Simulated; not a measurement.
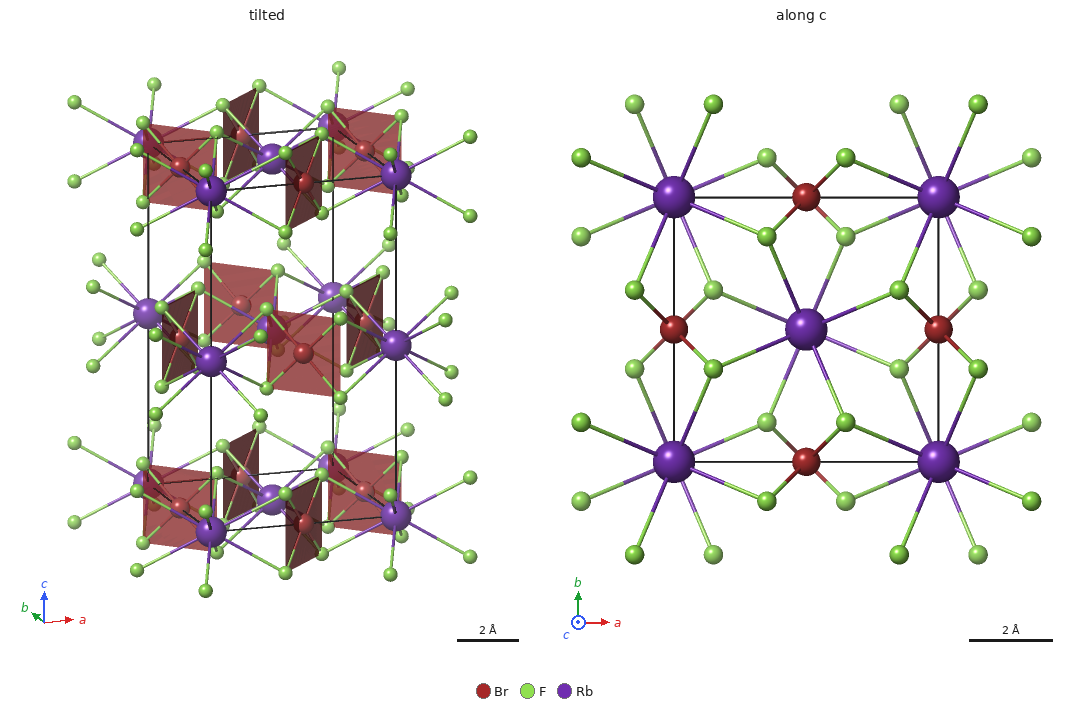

The crystal in a polyhedral representation, seen slightly off an axis and along the c axis. The wireframe shows the conventional unit cell. A few atoms beyond the faces are included. Cell: a = 6.43 Å, b = 6.43 Å, c = 11.64 Å, α = 90.00°, β = 90.00°, γ = 90.00°.

About the cell: it is a structure as deposited in the Crystallography Open Database, scaled to 104.0 % of the listed volume, and it is unrelaxed. An electronic-structure calculation with the program was run on it.

Q: Characterise what is shown.

A: Its composition is RbBrF4. Its lattice is body-centred tetragonal, its space group I4/mcm (No. 140). In the cell are 4 Rb, 4 Br, 16 F, which makes 4 formula units. Within bonding distance, the neighbour counts come to Rb 8, Br 4 and F 3.

Results below were computed with an electronic-structure code, DFT, PAW plane waves, r2SCAN; the settings were cutoff 500 eV, k-points about 0.22 Å⁻¹ apart, Fermi-Dirac smearing of 0.043 eV, no spin polarisation.

Q: What does the calculation say: metal or gapped?

A: An insulator at this level, with a gap of 4.26 eV on the k-mesh.

Q: Predict the Bader charges.

A: Rb +0.91 e; Br +1.44 e; F -0.59 e.

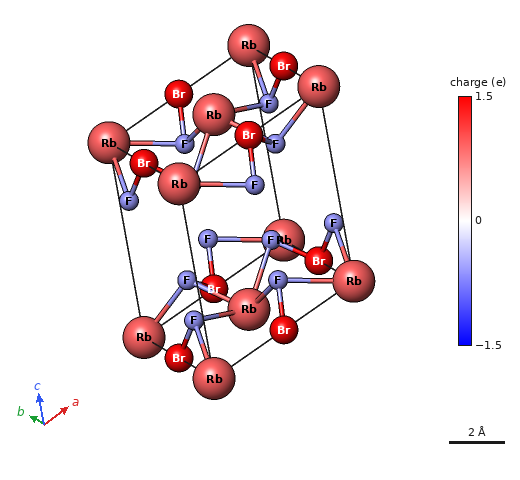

The atoms coloured by those charges. The run's cell of 12 atoms is drawn, so axes and origin can differ from the first picture.

Q: Is this the optimised geometry for these settings?

A: No. The largest force is 0.21 eV/Å, on F. The pressure is 2.6 GPa. The stress isn't hydrostatic: its largest component is 4.7 GPa in size.

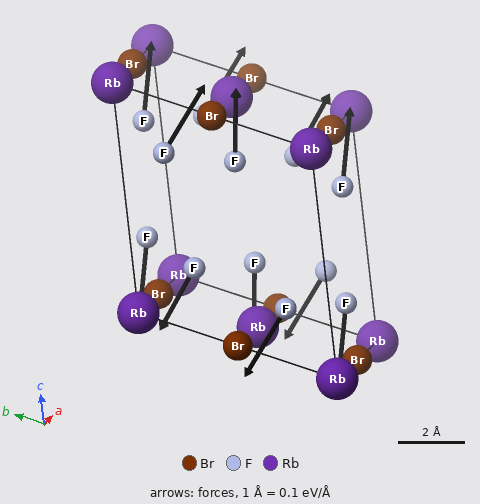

The forces as arrows. The run's cell of 12 atoms is drawn, so axes and origin can differ from the first picture.

The run behind this (12 atoms in its input) took 94 s on one thread (processor not recorded). The program was a development build.
